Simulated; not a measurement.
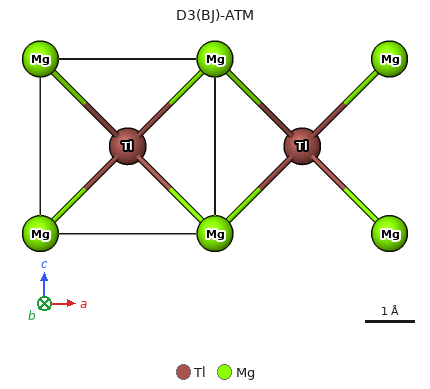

Solid MgTl (set up in Pm-3m), relaxed (cell and atoms) with several dispersion corrections. The picture shows the result with D3(BJ)-ATM. The picture is a ball-and-stick view of the cell of the calculation, repeated 2 × 1 × 1 with one cell outlined, seen along the b axis.

Computed with an electronic-structure code: PBE, built-in PAW. (plane-wave cutoff 420 eV; k-point mesh 7 × 7 × 7; occupations fermi-dirac; smearing width 0.05 eV; no spin polarisation; cell and atoms relaxed; force threshold 0.01 eV/Å)

| dispersion correction | volume (Å³/atom) | a (Å) |
| --- | --- | --- |
| D3(BJ)-ATM | 23.502 | 3.609 |
| none | 24.661 | 3.667 |
| D4 | ? | ? |
| D3(BJ) | 23.306 | 3.599 |

One row is withheld. What does the calculation give there?

With D4 the volume falls between D3(BJ)-ATM (23.502) and none (24.661). The calculation gives 23.638 Å³/atom (a = 3.616 Å). In order of volume: D3(BJ) < D3(BJ)-ATM < D4 < none; the spread is 5.8 %.

Each member starts from this one structure; whether another phase lies lower wasn't checked.

Cost: 4 timed runs behind this (inputs of 2 atoms) took 1.9 to 2.5 s of wall time each, on 2 threads of Arm Neoverse V2. Among them: PBE+D3(BJ) cell relaxation, 2.3 s; PBE cell relaxation, 2.4 s; PBE+D4 cell relaxation, 2.5 s. The times give a sense of scale, and aren't a controlled comparison. The hosts were shared, and the program was a development build.
